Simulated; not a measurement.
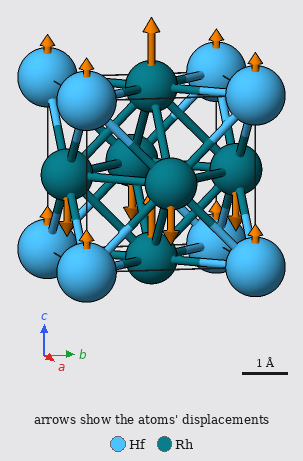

One vibrational mode of solid HfRh$_{3}$ at 0.98 times its rest volume at the zone centre. The orange arrows are the displacements of the atoms (eigenvector over the root of the mass), of arbitrary overall length and sign. A ball-and-stick model of the cell of the calculation, seen slightly off an axis.

These are results of DFT PBEsol, scalar-relativistic, plane waves, PAW, not measurements. Set-up: plane-wave cutoff 420 eV; k-point mesh 12 × 12 × 12; occupations fermi dirac; smearing width 0.15 eV; no spin polarisation.

The frequencies depend somewhat on the k-mesh and the smearing.

### What mode is this, and where does it lie in the spectrum?

This is the T₁u mode (triply degenerate; one member of the set is drawn) at 221 cm⁻¹, the highest optical level, infrared-active by symmetry. All motion is along c; the kinetic energy is shared as Rh 90 %, Hf 10 %. The crystal is a metal, so free carriers screen the infrared response.

Run time: a run of the PBEsol phonon calculation behind this took 14 min of wall time on one thread of Arm Neoverse V1, with a peak memory of 2.1 GiB. The host was shared, and the program was a development build.
